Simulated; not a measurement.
SiO2

Input

```
crystal:
  lattice:
    - [3.978480589, 2.296976839, 2.616173912]
    - [-3.978480589, 2.296976839, 2.616173912]
    - [0.0, -4.593953678, 2.616173912]
  atoms:
    - { symbol: Si, position: [0.719512684, 0.2888541724, 0.4923993711] }
    - { symbol: Si, position: [0.4923993711, 0.719512684, 0.2888541724] }
    - { symbol: Si, position: [0.2888541724, 0.4923993711, 0.719512684] }
    - { symbol: O, position: [0.3191672075, 0.7000165277, 0.5197977038] }
    - { symbol: O, position: [0.5197977038, 0.3191672075, 0.7000165277] }
    - { symbol: O, position: [0.7000165277, 0.5197977038, 0.3191672075] }
    - { symbol: O, position: [1.011214929, 0.3081910604, 0.640267519] }
    - { symbol: O, position: [0.640267519, 0.011214929, 0.3081910604] }
    - { symbol: O, position: [0.3081910604, 0.640267519, 0.011214929] }
basis:
  ecutwfc: 500
kpoints:
  mp_grid: { grid: [6, 6, 6] }
hamiltonian:
  xc: r2scan
scf:
  occupations: { method: gaussian, width: 0.05 }
output:
  forces: true
  stress: true
  eigenvalues: true
  write_density: true
  write_potential: true
  elf: true
  volumetric_format: npy
```

Command:

```sh
dft run input.yaml --threads 2 --pin off --max-ram 5120MiB --backend cpu --events-out ev --progress --plain --runs-dir out
```

Below, planes, directions and counts refer to the conventional cell (a = 7.96 Å, b = 7.96 Å, c = 7.85 Å, α = 90.00°, β = 90.00°, γ = 120.00°).

Space group R3; a cell that goes back to a database of computed crystals (as listed there, or changed since), not necessarily the ambient phase.

Theory: DFT r2SCAN, scalar-relativistic, plane waves, PAW.

In a PAW calculation such maps are meaningful between the atoms, not at the nuclei.

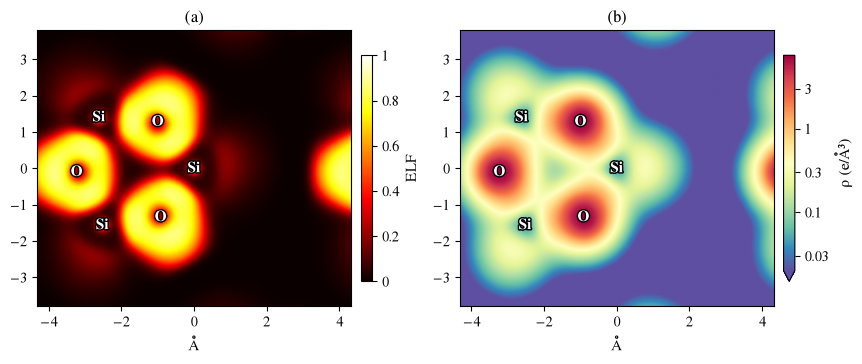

Figure 1. (a) ELF; (b) valence pseudo-density on the (001) plane of the conventional cell.

Q: Describe what can be read from this map.

A: The plane passes through Si and O nuclei.
Si–O (1.63 Å): ρ is about 1.2 e/Å³ halfway; the ELF peaks at about 0.85 between the atoms: a polar covalent bond.
The density dies away to nearly zero in the voids.
The ELF also peaks beside O, away from the bonds: lone-pair regions.

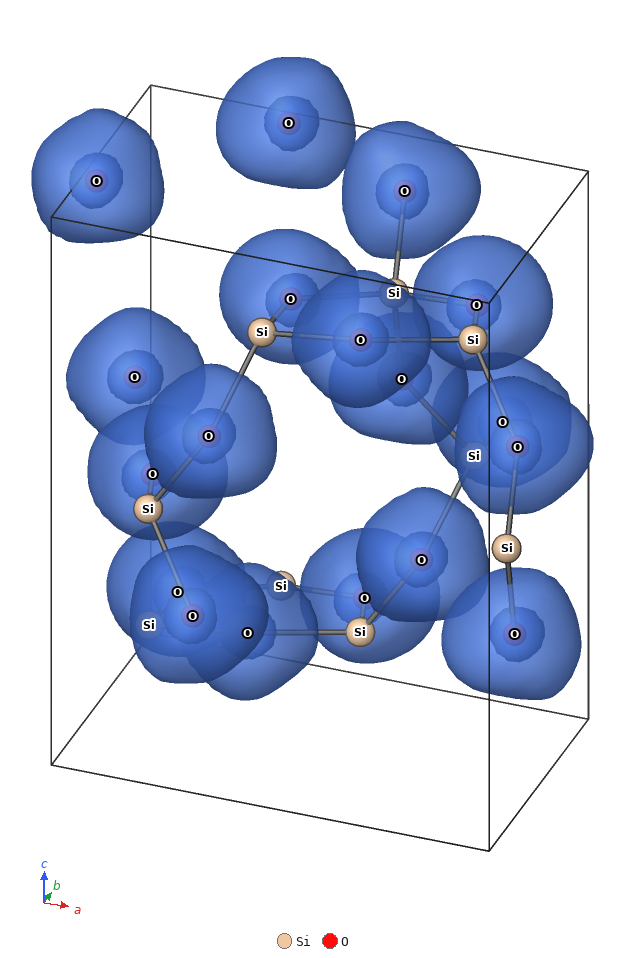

Figure 2. Isosurface of the electron localisation function at 0.7 (blue), seen slightly off an axis. Core shells and regions of very low density are left out. Sticks mark near contacts.

Q: Identify the bonds, lone pairs and shells in this picture.

A: At this value the surface marks out 18 regions on O in which the atom's valence shell and bonds are merged, counted in one cell of 27 atoms. Regions shared between cells count once. Along the contacts the grid gives the following. Si–O (1.62 Å): the ELF peaks at about 0.85 between the atoms; a short, strongly polar bond.

Q: Does the calculation make it a metal, or give it a gap?

A: It is gapped, with a Kohn–Sham gap of 6.4 eV at the computed k-points, an upper bound to the gap of this method.

Cost: the r2SCAN single point behind this (9 atoms in its input) took 9.9 s on 2 threads of AMD EPYC 9R45 (Zen 5), with a peak memory of 0.7 GiB. The host was shared, so the time is rough. The program was a development build.
